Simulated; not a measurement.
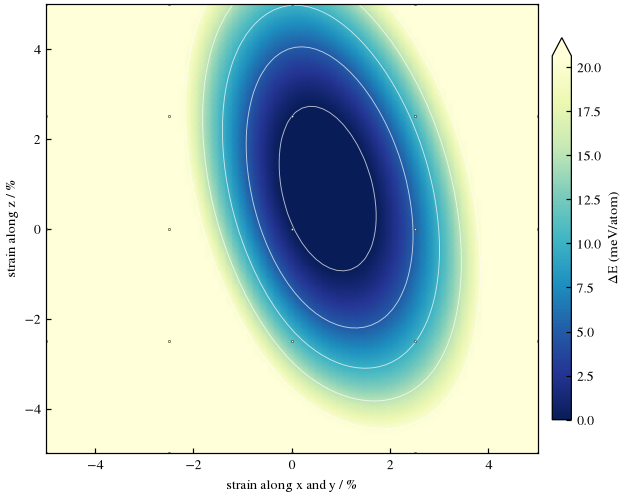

Li2HfN2 (P-3m1, No. 164; 5 atoms in the cell). 
- The cell is strained homogeneously, by one strain along x and y and another along z, with fractional coordinates fixed (x along [1 0 0], z along [0 0 1] of the conventional cell).
- The first coordinate is: strain along x and y; the second: strain along z.
- Grid: 5 × 5 points.
- Energies: meV/atom, counted from the lowest grid point.
- The reference cell is the one listed in the database, not relaxed at this level.
- These are results of DFT PBE, scalar-relativistic, plane waves, PAW, not measurements. Settings: cutoff 420 eV, k-mesh 9×9×6 in the order of the run's cell vectors, gaussian smearing 0.05 eV, no spin polarisation.

Drawn: a smooth colour map with a few white contour lines, dots at the grid points, one colour for all values above the top of the scale. Between grid points the surface is interpolated.

Estimate the clamped-ion elastic constants that this map fixes.

Answer. With the cell volume of 49.2 Å³, the curvatures of the interpolated surface at its minimum give C₁₁ + C₂₂ + 2C₁₂ ≈ 920 GPa, C₃₃ ≈ 280 GPa and C₁₃ + C₂₃ ≈ 165 GPa (clamped ions, Cartesian axes of the cell). A stretch of 1 % along z with free sides (kept equal in x and y) would change the in-plane lengths by about −0.18 %.
